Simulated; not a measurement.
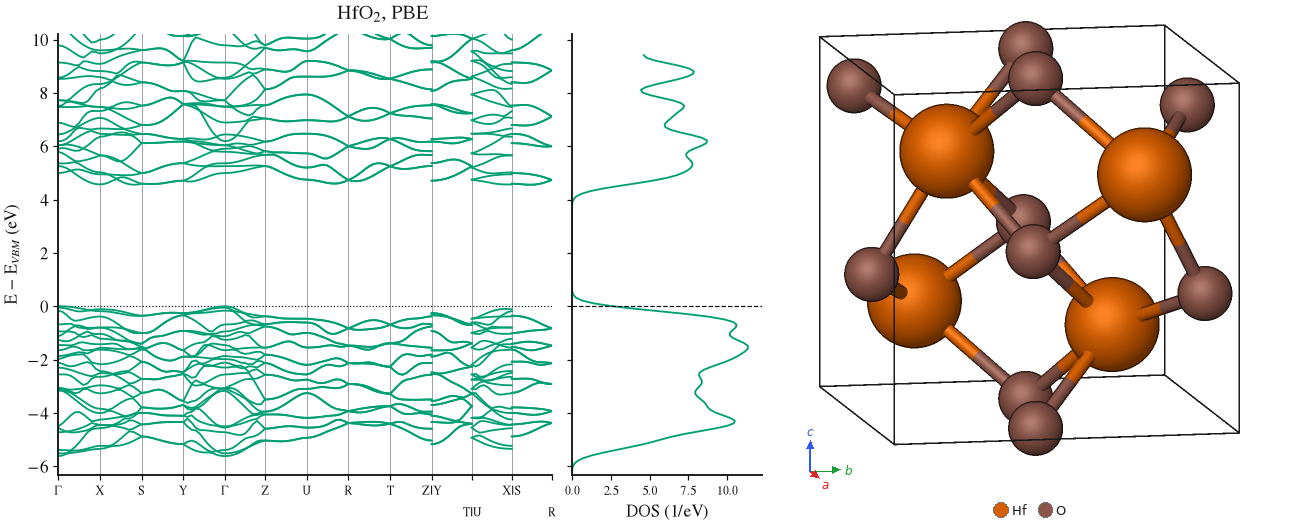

Band structure and density of states, beside the structure. Energies are counted from the top of the valence band. The DOS curve is built from the levels of the k mesh with Gaussians 0.55 eV wide, which also blur the band edges; ripples of that width can come from the mesh.

The input:

```yaml
crystal:
  lattice:
    - [5.21946336, 0.0, 0.0]
    - [0.0, 5.00476369, 0.0]
    - [0.0, 0.0, 5.03268505]
  atoms:
    - { symbol: Hf, position: [0.966994, 0.73252082, 0.74144035] }
    - { symbol: Hf, position: [0.533006, 0.73252082, 0.24144035] }
    - { symbol: Hf, position: [0.466994, 0.26747918, 0.74144035] }
    - { symbol: Hf, position: [0.033006, 0.26747918, 0.24144035] }
    - { symbol: O, position: [0.63212745, 0.9286454, 0.87926726] }
    - { symbol: O, position: [0.86787255, 0.9286454, 0.37926726] }
    - { symbol: O, position: [0.23394852, 0.53988305, 0.49229239] }
    - { symbol: O, position: [0.26605148, 0.53988305, 0.99229239] }
    - { symbol: O, position: [0.76605148, 0.46011695, 0.99229239] }
    - { symbol: O, position: [0.73394852, 0.46011695, 0.49229239] }
    - { symbol: O, position: [0.13212745, 0.0713546, 0.87926726] }
    - { symbol: O, position: [0.36787255, 0.0713546, 0.37926726] }
hamiltonian:
  xc: pbe
  pseudopotentials: { kind: paw, source: dft }
kpoints:
  mp_grid: { grid: [5, 6, 5] }
  band_path:
    path:
      - [[0.0, 0.0, 0.0], [0.0, 0.5, 0.0], [0.0, 0.5, 0.5], [0.0, 0.0, 0.5], [0.0, 0.0, 0.0], [0.5, 0.0, 0.0], [0.5, 0.5, 0.0], [0.5, 0.5, 0.5], [0.5, 0.0, 0.5], [0.5, 0.0, 0.0]]
      - [[0.0, 0.0, 0.5], [0.5, 0.0, 0.5]]
      - [[0.5, 0.5, 0.0], [0.0, 0.5, 0.0]]
      - [[0.0, 0.5, 0.5], [0.5, 0.5, 0.5]]
    npoints: 10
scf:
  occupations: { method: fermi_dirac, width: 0.05 }
  n_extra_bands: 30
output:
  forces: true
  stress: true
  eigenvalues: true
  fatbands: false
```

System: HfO₂, space group Pca2_1, 12 atoms in the cell.

PBE, built-in PAW earlier set, no spin polarisation, no spin-orbit coupling, 5×6×5 k mesh, 930 eV cutoff, Fermi-Dirac smearing of 0.05 eV.

Question: What does the band structure say about the gap?

Answer: The bands leave a gap. The gap along this path is 4.56 eV and indirect, from the valence-band top at Γ to the conduction-band bottom between X and S; the smallest direct gap is 4.67 eV, between U and X. Points of the k mesh off the path narrow it to 4.48 eV. At X the lowest conduction band lies only 0.01 eV higher.

Question: What are the direct gaps at X, Γ and Z?

Answer: The direct gaps are 4.68 eV at X, 4.99 eV at Γ and 5.63 eV at Z.

Spin-orbit coupling is left out, which matters for Hf. LDA, GGA and most meta-GGA functionals understate gaps. The cell is at 10 GPa in this functional. The usual form of HfO2 is monoclinic. In reduced coordinates of the cell that was run, X is (0, 0.5, 0), S is (0, 0.5, 0.5), Y is (0, 0, 0.5), Z is (0.5, 0, 0), U is (0.5, 0.5, 0), R is (0.5, 0.5, 0.5) and T is (0.5, 0, 0.5).

Timing: the PBE band structure behind this (12 atoms in its input) needed 4 min (wall time) on 2 threads of Arm Neoverse V2, with a peak memory of 2.7 GiB. Launch command: `dft run input.yaml --threads 2 --pin off --max-ram 5120MiB --backend cpu --events-out ev --progress --plain --runs-dir out`. The host was shared with other jobs. The program was a development build.
